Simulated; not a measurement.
```
Al O
1.0
     2.86227    0.00000    0.00000
    -1.43113    2.47880    0.00000
     0.00000    0.00000    9.33713
Al O
2 3
Direct
  0.00000 0.00000 0.85151
  0.00000 0.00000 0.14849
  0.33333 0.66667 0.77883
  0.66667 0.33333 0.00000
  0.33333 0.66667 0.22117
```

Space group P-6m2; a cell that goes back to a database of computed crystals (as listed there, or changed since), not necessarily the ambient phase.

Level of theory: Kohn-Sham DFT of a periodic cell, PBEsol, built-in PAW.

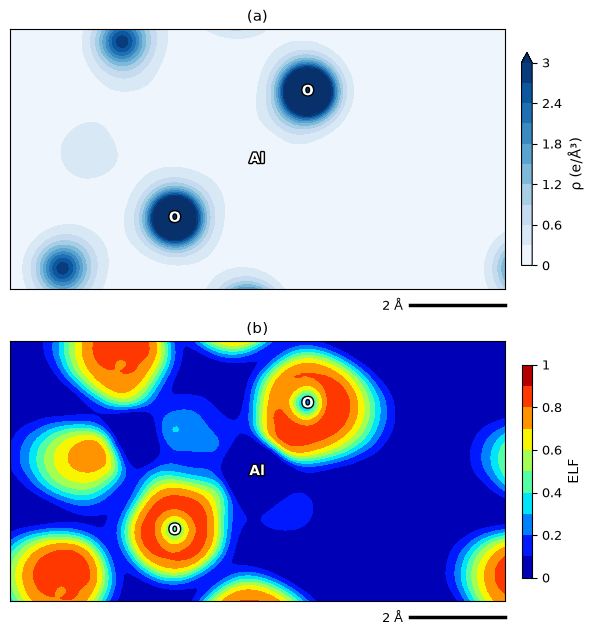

Al2O3. (a) valence charge density (pseudo); (b) electron localisation function on the (111) plane of the conventional cell.

Core electrons are frozen (PAW), and the valence fields are smoothed inside the atomic spheres.

Question: Interpret the plot.

Answer: The section cuts through Al and O sites.
Atoms just off the plane (Al, 0.4 Å away and O, 0.5 Å away) can leave unmarked features too.
Al–O (1.79 Å): the density is about 0.76 e/Å³ at the midpoint; the ELF peaks at about 0.85 in the valence shell of O, 0.7 Å from its nucleus, and is about 0.85 at the midpoint.
The density dies away to nearly zero in the voids.
The ELF also peaks beside O, away from the bonds: lone-pair regions.

Question: Does the calculation make it a metal, or give it a gap?

Answer: It is gapped, with a Kohn–Sham gap of 4.9 eV on the k-point mesh (the band edges may lie off the mesh, which would make the gap smaller).

A run of the PBEsol cell relaxation behind this (5 atoms in its input) took 23 s (wall time) on one thread of Intel Xeon at 2.3 GHz, with a peak memory of 0.38 GiB. The command was `dft run input.yaml --threads 1 --pin off --max-ram 3584MiB --backend cpu --events-out ev --progress --plain --runs-dir out`. The host was shared, and the program was a development build.
